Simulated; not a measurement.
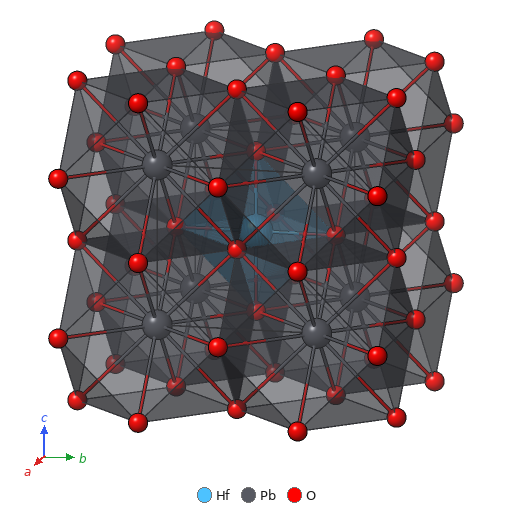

System: HfPbO₃, space group Pm-3m (No. 221). The picture shows the cell.

Structure:
```
CELL_PARAMETERS angstrom
4.11889 0.00000 0.00000
0.00000 4.11889 0.00000
0.00000 0.00000 4.11889
ATOMIC_POSITIONS crystal
Hf 0.50000 0.50000 0.50000
Pb 0.00000 0.00000 0.00000
O 0.00000 0.50000 0.50000
O 0.50000 0.00000 0.50000
O 0.50000 0.50000 0.00000
```

How it was computed, with an electronic-structure code: Born effective charges by linear response at the zone centre, in units of the proton charge, Cartesian axes of the given cell; DFT, PBEsol, plane waves, PAW. Level: PBEsol, no spin polarisation.

- periodic directions: 3
- potentials: PAW
- wave cutoff: 420 eV
- k mesh: 6×6×6

Describe the result: the mean Born effective charge of each atom. The cases: Hf; Pb; O 1; O 2; O 3.

The largest in size is that of Hf, 5.71 e, and the charges add up to 0.00 e. O 1, O 2 and O 3 are equally anisotropic; for O 1: its diagonal components run from −4.65 to −2.50 e.

| atom | mean Born effective charge (e) | Born charge xx (e) | Born charge zz (e) |
| --- | --- | --- | --- |
| Hf | 5.71 | 5.708 | 5.708 |
| Pb | 3.93 | 3.932 | 3.932 |
| O 1 | −3.21 | −4.651 | −2.495 |
| O 2 | −3.21 | −2.495 | −2.495 |
| O 3 | −3.21 | −2.495 | −4.651 |

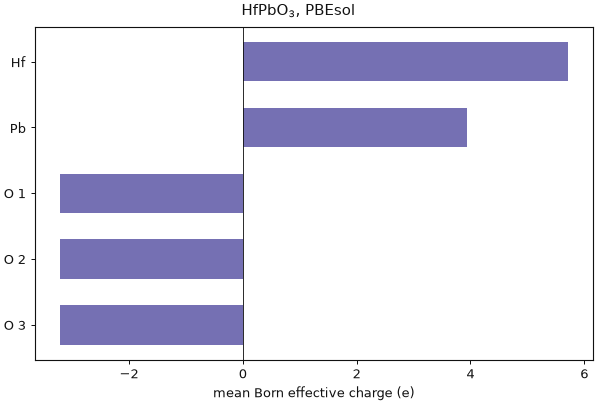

Caveats: response not fully shown to be converged on the k mesh.

Run time: the PBEsol phonon run behind this took 48 s (wall time) on 4 threads of Arm Neoverse V2, with a peak memory of 1.1 GiB. Command: `dft run input.yaml --threads 4 --pin off --max-ram 5529MiB --backend cpu --events-out ev --progress --plain --runs-dir out`. The host was shared with other jobs. The program was a development build.
